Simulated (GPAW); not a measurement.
# HfC (P6_3/mmc) in GPAW: reference runs

Reference runs on HfC: the cell as given.

All numbers are computed with GPAW 26.7.0; they aren't measurements. Logs are shortened: lines on timing, memory, paths and dates and some standing lists are left out, and cuts for length are marked. The log counts tension as positive stress, the text compression.

## (1) The structure

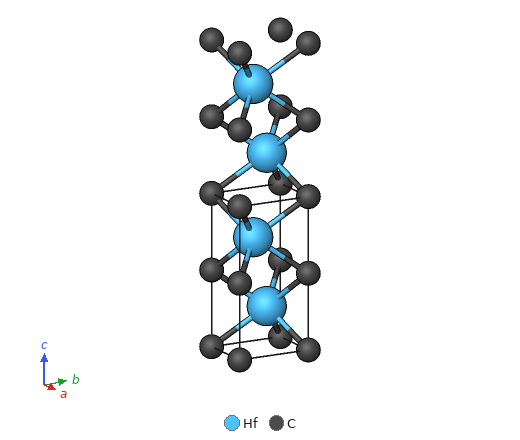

The structure, seen slightly off an axis (hafnium blue, carbon dark grey).

The cell comes from a database or a generator and needn't be the stable form of this composition.

## (2) Single point, PBE

run.py

```python
from ase import Atoms
from ase.dft.bandgap import bandgap
from ase.io import write
from ase.units import Bohr, GPa
from gpaw import GPAW, PW
from gpaw.elf import elf_from_dft_calculation

atoms = Atoms(['Hf', 'Hf', 'C', 'C'],
              cell=[[3.3428660531, 0.0, 0.0],
                    [-1.6714330265, 2.8950069234, 0.0],
                    [0.0, 0.0, 5.202714]],
              scaled_positions=[[0.3333333333, 0.6666666667, 0.25],
                                [0.6666666667, 0.3333333333, 0.75],
                                [0.0, 0.0, 0.5],
                                [0.0, 0.0, 0.0]],
              pbc=True)

calc = GPAW(mode=PW(800),
            xc='PBE',
            kpts={'size': (9, 9, 5), 'gamma': True},
            occupations={'name': 'fermi-dirac', 'width': 0.05},
            nbands=31,
            convergence={'density': 1e-05, 'energy': 1e-05},
            maxiter=150,
            txt='gpaw.txt')
atoms.calc = calc
energy = atoms.get_potential_energy()
forces = atoms.get_forces()
stress = atoms.get_stress()
calc.write('gs.gpw')
write('result.traj', atoms)
print(f'Energy: {energy:.6f} eV')
print('Forces (eV/A):')
print(forces.round(4))
print('Stress (GPa):', (stress / GPa).round(3))
print('Fermi level:', round(calc.get_fermi_level(), 4), 'eV')
print(f'Gap: {bandgap(calc)[0]:.4f} eV, direct: {bandgap(calc, direct=True)[0]:.4f} eV')

# fields on the real-space grid
write('density.cube', atoms, data=calc.get_pseudo_density() * Bohr**3)
write('potential.cube', atoms, data=calc.get_electrostatic_potential())
write('elf.cube', atoms, data=elf_from_dft_calculation(calc).data)
```

Potentials or basis: GPAW PAW data sets (gpaw-data 1.2.1), pw.

The run is started by

```sh
OMP_NUM_THREADS=1 python run.py
```

gpaw.txt:

```text
__  _  _
 | _ |_)|_||  |
 |__||  | ||/\| - 26.7.0

Input parameters:
  mode=PW(ecut=800.0),
  convergence={'density': 1e-05, 'energy': 1e-05},
  kpts=MonkhorstPack(size=(9, 9, 5), gamma=True),
  maxiter=150,
  nbands=31,
  occupations=Occupations(name='fermi-dirac', width=0.05),
  xc=XC(name='PBE')

Diagonalizing LCAO Hamiltonian
Converting LCAO to pw mode

            Hf

       C Hf

       C

Atoms  # Å, Bohr magnetons
|   | symbol |         x |        y |        z |    initial magnetic moments |
|---|--------|-----------|----------|----------|-----------------------------|
| 0 |     Hf | -0.000000 | 1.930005 | 1.300679 | ( 0.0000,  0.0000,  0.0000) |
| 1 |     Hf |  1.671433 | 0.965002 | 3.902036 | ( 0.0000,  0.0000,  0.0000) |
| 2 |      C |  0.000000 | 0.000000 | 2.601357 | ( 0.0000,  0.0000,  0.0000) |
| 3 |      C |  0.000000 | 0.000000 | 0.000000 | ( 0.0000,  0.0000,  0.0000) |

Unit cell  # Å
| periodic |         x |        y |        z |  lengths |     angles |
|----------|-----------|----------|----------|----------|------------|
|      yes |  3.342866 | 0.000000 | 0.000000 | 3.342866 |  90.000000 |
|      yes | -1.671433 | 2.895007 | 0.000000 | 3.342866 |  90.000000 |
|      yes |  0.000000 | 0.000000 | 5.202714 | 5.202714 | 120.000000 |

Number of symmetries: 12
Symmetry operations  # r_c * U_cc + t_c -> r_c
|    | kind |            matrix            |
|----|------|------------------------------|
|  0 |  σ   |  1, 1, 0,  0,-1, 0,  0, 0, 1 |
|  1 |  S6  |  1, 1, 0, -1, 0, 0,  0, 0,-1 |
|  2 |  E   |  1, 0, 0,  0, 1, 0,  0, 0, 1 |
|  3 |  C2  |  1, 0, 0, -1,-1, 0,  0, 0,-1 |
|  4 |  C2  |  0, 1, 0,  1, 0, 0,  0, 0,-1 |
|  5 |  C3  |  0, 1, 0, -1,-1, 0,  0, 0, 1 |
|  6 |  S6  |  0,-1, 0,  1, 1, 0,  0, 0,-1 |
|  7 |  σ   |  0,-1, 0, -1, 0, 0,  0, 0, 1 |
|  8 |  σ   | -1, 0, 0,  1, 1, 0,  0, 0, 1 |
|  9 |  i   | -1, 0, 0,  0,-1, 0,  0, 0,-1 |
| 10 |  C3  | -1,-1, 0,  1, 0, 0,  0, 0, 1 |
| 11 |  C2  | -1,-1, 0,  0, 1, 0,  0, 0,-1 |

BZ-sampling:
  Number of BZ points: 405
  Number of IBZ points: 50

  Monkhorst-Pack size: [9, 9, 5]
  Monkhorst-Pack shift: [0, 0, 0]

K-points  # in reciprocal-cell coordinates
|     |                                coordinates |     weight |
|-----|--------------------------------------------|------------|
|   0 | (  0.00000000,   0.00000000,   0.00000000) | 0.00246914 |
|   1 | (  0.00000000,   0.00000000,   0.20000000) | 0.00493827 |
|   2 | (  0.00000000,   0.00000000,   0.40000000) | 0.00493827 |
|   3 | (  0.11111111,   0.00000000,  -0.40000000) | 0.01481481 |
|   4 | (  0.11111111,   0.00000000,  -0.20000000) | 0.01481481 |
|   5 | (  0.11111111,   0.00000000,   0.00000000) | 0.01481481 |
|   6 | (  0.11111111,   0.00000000,   0.20000000) | 0.01481481 |
|   7 | (  0.11111111,   0.00000000,   0.40000000) | 0.01481481 |
|   8 | (  0.22222222,  -0.11111111,   0.00000000) | 0.01481481 |
|   9 | (  0.22222222,  -0.11111111,   0.20000000) | 0.02962963 |
| ... |                                            |            |
|  49 | (  0.44444444,   0.44444444,   0.40000000) | 0.02962963 |

Plane wave coefficients: 2621
Cutoff: 800.0 eV

Spin-components: 1 (collinear spins)
Bands:           31
Projectors:      22
Spin-degeneracy: 2
Datatype:        complex128

Parallelization:
  kpt:    1
  domain: 1
  band:   1

Density:
  Valence electrons: 32.0
  Components: 1
  Grid points: [24 24 35]
  Charge: 0.0  # |e|

Potential:
  Grid points: [24 24 35]

species:
  Hf:
    name:    Hafnium
    Z:       72.0
    valence: 12
    core:    60
    charge:  0.0  # [|e|]
    compensation charges:
      type: gauss
      rc: 0.41  # [Å]
      lmax: 2
    cutoffs:
      filter: 2.36  # [Å]
      core: 4.02  # [Å]
    projectors
    | kind |    occ | energy [eV] | rcut [Å] |
    |------|--------|-------------|----------|
    |   5s |  2.000 |     -66.831 |    1.397 |
    |   6s |  2.000 |      -5.097 |    1.397 |
    |   5p |  6.000 |     -35.599 |    1.307 |
    |   6p |  0.000 |      -1.401 |    1.307 |
    |   5d |  2.000 |      -2.699 |    1.334 |
    |    d |        |      24.513 |    1.334 |

    Using partial waves for Hf as LCAO basis

  C:
    name:    Carbon
    Z:       6.0
    valence: 4
    core:    2
    charge:  0.0  # [|e|]
    compensation charges:
      type: gauss
      rc: 0.20  # [Å]
      lmax: 2
    cutoffs:
      filter: 1.14  # [Å]
      core: 1.14  # [Å]
    projectors
    | kind |    occ | energy [eV] | rcut [Å] |
    |------|--------|-------------|----------|
    |   2s |  2.000 |     -13.751 |    0.635 |
    |   2p |  2.000 |      -5.284 |    0.635 |
    |    s |        |      13.461 |    0.635 |
    |    p |        |      21.927 |    0.635 |
    |    d |        |       0.000 |    0.635 |

    Using partial waves for C as LCAO basis

Reference energy: -821827.486782  # eV

eigensolver:
  PPCG
  Converge bands: occupied
  niter=2

density mixing:
  MSR1-Mixer
  Pratt-step length: 0.05
  Maximum mixing coefficient: 0.75
  Old densities: 10
  SVD Regularization: 0.005
  Good broyden scale: 1.0
  Trust region scale: 1.0
  Backstep threshold: 4.0
  History deletion threshold: 6.0
  Fourier metric: weight=20.0, sigma=0.015

occupation numbers:
  Fermi-Dirac:
    width: 0.0500  # eV

poisson solver:
  ecut: 6400.0  # eV

xc functional:
  name: PBE with 2 nearest neighbor stencil

convergence criteria:
- Maximum integral of absolute [dens]ity change: 1e-05 electrons / valence electron
- Maximum [total energy] change in last 3 cyles: 1e-05 eV / valence electron
- Maximum integral of absolute [eigenst]ate change: 4e-08 eV^2 / valence electron
maximum number of iterations: 150

SCF iterations
|iter     | |      energy | eigst |  dens |
|---------|-|-------------|-------|-------|
|iter:   1| |  -39.794645 | -0.18 |       |
|iter:   2| |  -38.623495 | -2.14 | -0.82 |
|iter:   3| |  -36.344989 | -1.32 | -0.90 |
|iter:   4| |  -36.345339 | -2.74 | -1.54 |
|iter:   5| |  -36.366566 | -3.01 | -1.79 |
|iter:   6| |  -36.366822 | -4.64 | -2.74 |
|iter:   7| |  -36.366833c| -5.93 | -3.40 |
|iter:   8| |  -36.366834c| -7.19 | -4.03 |
|iter:   9| |  -36.366834c| -7.56c| -4.83 |
|iter:  10| |  -36.366834c| -7.82c| -4.90 |
|iter:  11| |  -36.366834c| -8.73c| -5.69c|

Converged in 11 steps
Energy contributions relative to reference atoms: (reference = -821827.486782)

Energy contributions:
  Kinetic:          38.254051
  Coulomb:         -39.107274
  Zero:             -0.769195
  External:          0.000000
  Xc:              -34.742060
  Entropy:          -0.004712
  Spinorbit:         0.000000
  ----------------------------
  Free energy:     -36.369190
  Extrapolated:    -36.366834

dipole moment: (-6.648466, -11.515480, -10.347449)  # |e|*Ang

Fermi level: 11.410
Eigenvalues  # (at kpt = [0.000, 0.000, 0.000])
| band index |      eig [eV] | occ [0-2] |
|------------|---------------|-----------|
|          0 |       -49.881 |     2.000 |
|        ... |               |           |
|          7 |       -18.486 |     2.000 |
|          8 |        -1.538 |     2.000 |
|          9 |         2.794 |     2.000 |
|         10 |         4.597 |     2.000 |
|         11 |         8.335 |     2.000 |
|         12 |         8.335 |     2.000 |
[... 8 lines left out ...]
|         21 |        14.903 |     0.000 |
|         22 |        15.476 |     0.000 |
|        ... |               |           |
|         30 |        25.411 |     0.000 |

No gap
No difference between direct/indirect transitions

Forces  # eV/Ang
|        x |        y |        z |
|----------|----------|----------|
|  0.00000 |  0.00000 |  0.00001 |  # Hf   0
| -0.00000 | -0.00000 | -0.00001 |  # Hf   1
|  0.00000 | -0.00000 |  0.00000 |  # C    2
|  0.00000 |  0.00000 |  0.00000 |  # C    3

Stress tensor  # eV/Ang^3
|         x |         y |         z |
|-----------|-----------|-----------|
|  0.006519 | -0.000000 |  0.000000 |
| -0.000000 |  0.006519 | -0.000000 |
|  0.000000 | -0.000000 | -0.017845 |

# Writing to gs.gpw (mode='')
```

Run time: 94 s. Hardware: 1 thread of Arm Neoverse V1, shared host; peak memory 0.25 GiB.

What came out:

```
Free energy            : -36.3692 eV
Pressure               : 0.3 GPa
Band gap on the k mesh : none (metal or under the smearing width)
```

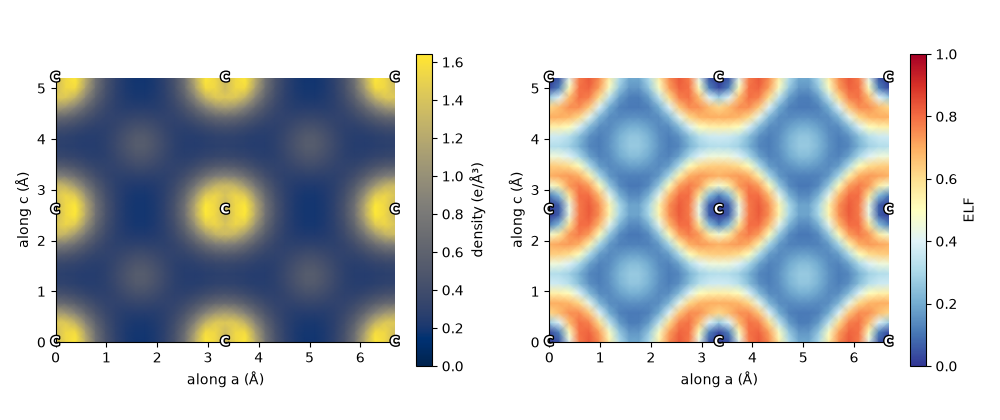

Density (left) and ELF (right) in the ac plane at y = 0.000 (fractional), which holds C. Only atoms in the plane are labelled. Both are smooth PAW fields of the valence electrons: close to the nuclei they are not physical.

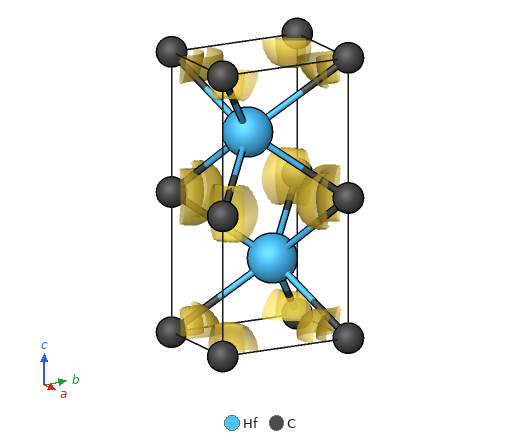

Surface of ELF = 0.77, just under the lower of the main maxima, in one cell; it is cut at the cell's faces.

The highest ELF values outside the cores: 0.83 beside C, off the lines to its neighbours, 0.7 Å from C.
